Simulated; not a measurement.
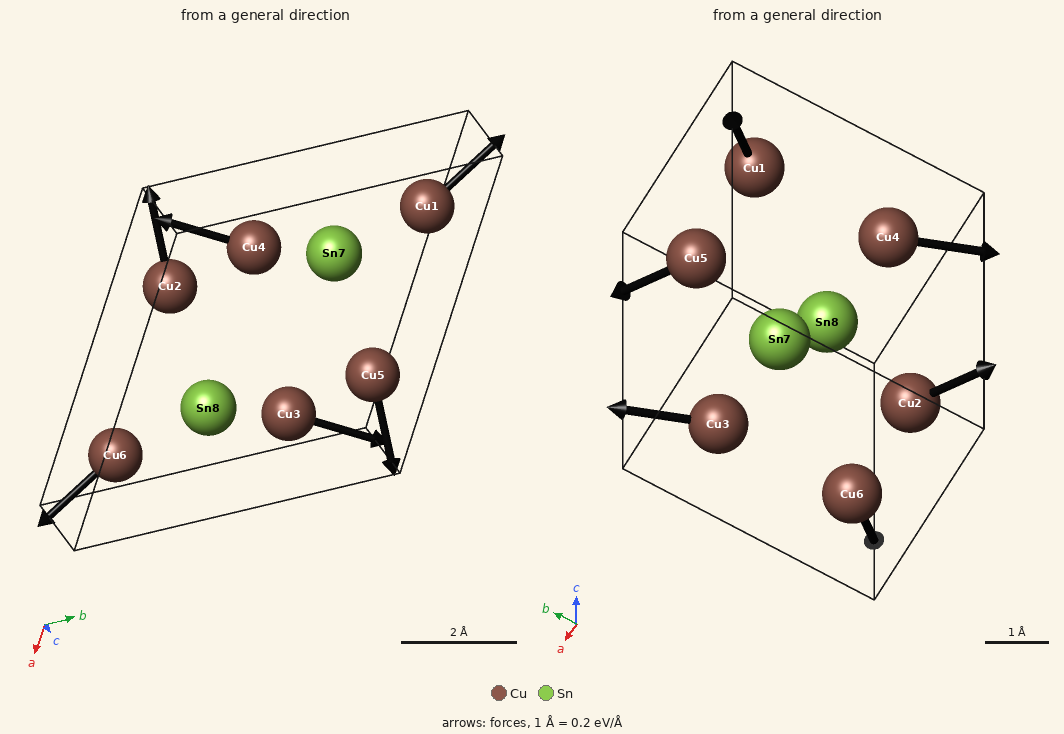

This spheres-only model is shown from two general directions. One simulation cell is outlined, and atoms on its boundary appear in each equivalent place. The arrows are the computed forces on the atoms.

System: Cu₃Sn. Method used: DFT PBEsol, scalar-relativistic, plane waves, PAW. It ran with plane waves up to 420 eV, a 12×12×10 grid in reciprocal space, Gaussian smearing of 0.15 eV, no spin polarisation.

> Could this be the end point of a relaxation?

No. The atoms still feel forces of up to about 0.28 eV/Å, far above a usual threshold of 0.01 to 0.03 eV/Å.

The cell started as a structure listed in the Materials Project. The cell was then strained or its atoms displaced on purpose. A calculation with the program used it as input.

Timing: the PBEsol single point behind this (8 atoms in its input) took 17 s of wall time on 2 threads of Intel Xeon 6975P-C (Granite Rapids), with a peak memory of 1.1 GiB. The host was shared, and the program was a development build.
